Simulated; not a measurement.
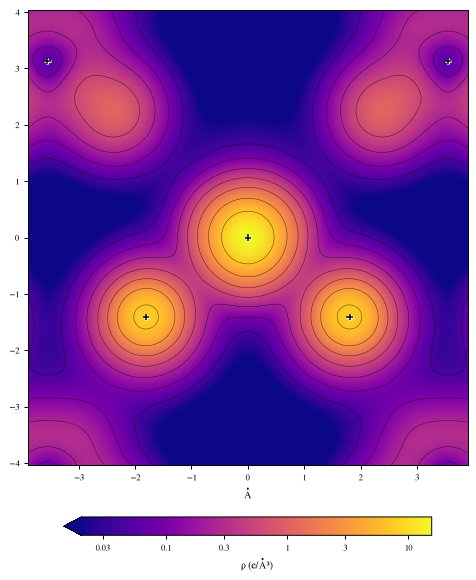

The valence electron density on a plane through atoms (crosses mark nuclei in the plane).

Method: DFT PBE+U, scalar-relativistic, plane waves, PAW.

Candidates:
A. EuSi7O16 (cell charge −2, with a compensating background) (cell with a defect), a = 7.11 Å, b = 7.11 Å, c = 7.37 Å, α = 90.00°, β = 90.00°, γ = 90.00°. Hubbard U of 6 eV on Eu f only; spin-polarised.
B. EuIn15O24 (cell charge −1, with a compensating background) (cell with a defect), a = 8.10 Å, b = 8.10 Å, c = 8.10 Å, α = 86.97°, β = 86.97°, γ = 86.97°. Hubbard U of 6 eV on Eu f only; spin-polarised.

**Which candidate gave the map?**

Candidate A: EuSi7O16 on the (100) plane of the calculation cell, which holds Eu, Si and O. Eu–O (2.29 Å): ρ is about 0.5 e/Å³ halfway.

Run times: of two timed runs behind this (PBE+U relaxation; inputs of 24 to 40 atoms), the shorter took 21 s of wall time and the longer 3.3 min, on 8 threads of Arm Neoverse V1. The hosts were shared with other jobs. The program was a development build.
